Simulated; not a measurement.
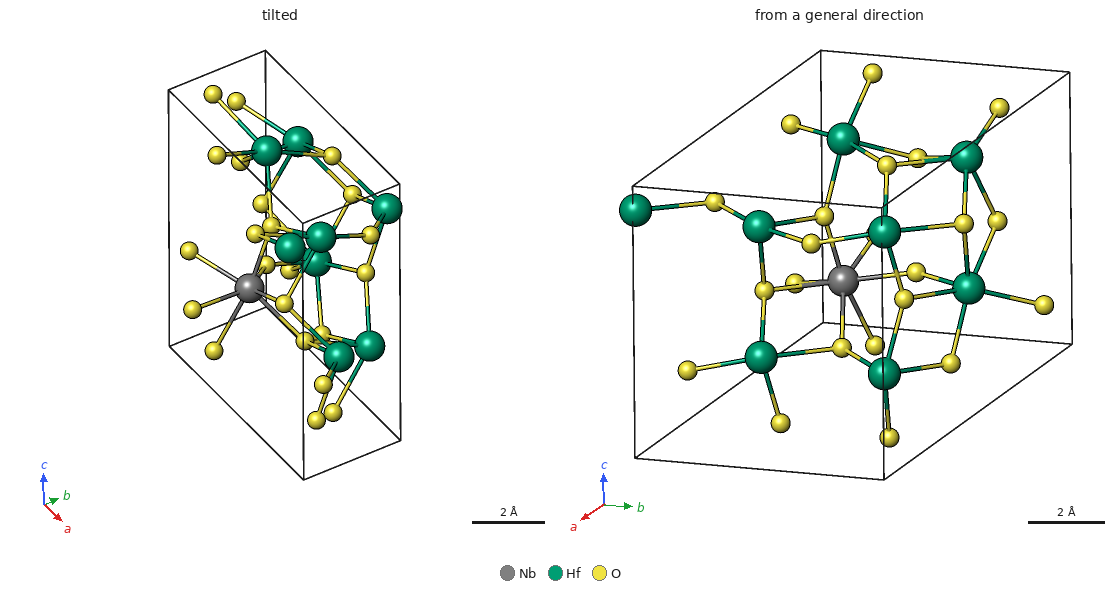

This ball-and-stick model is shown slightly off an axis and from a general direction. Thin lines show the supercell, with boundary atoms drawn in all their periodic places. The host is HfO2, in a cell of 24 sites, and the cell is neutral.

Question: How does this supercell depart from the perfect host?

Answer: Niobium on a hafnium site (a substitutional impurity). It is bonded to seven O at about 2.0 to 2.3 Å. Some metal-metal contacts may not be counted.

All computed values are from the program, DFT PBE, scalar-relativistic, plane waves, PAW. Settings: a kinetic-energy cutoff of 420 eV, k-point mesh 2×2×2, Gaussian smearing of 0.02 eV, collinear spins.

Question: Does the defective cell carry a moment?

Answer: Yes, a net moment of 1.0 μB per cell in this solution.

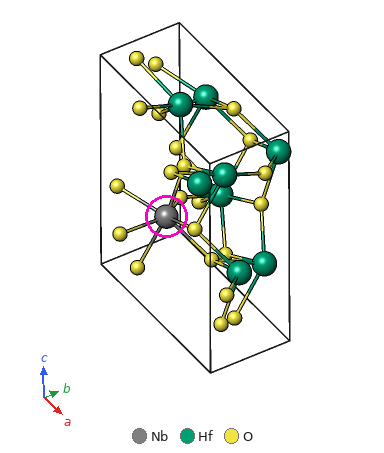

The same cell with a ring at the defect's site.

The atoms were relaxed in the host's cell with DFT PBE, scalar-relativistic, plane waves, PAW.

Cost: the PBE relaxation behind this (24 atoms in its input) took 86 s of wall time on 8 threads of Arm Neoverse V1, with a peak memory of 2 GiB. The command was `dft run input.yaml --threads 8 --pin off --max-ram 16384MiB --backend cpu --events-out ev --progress --plain --runs-dir out`. The machine was shared, and the program was a development build.
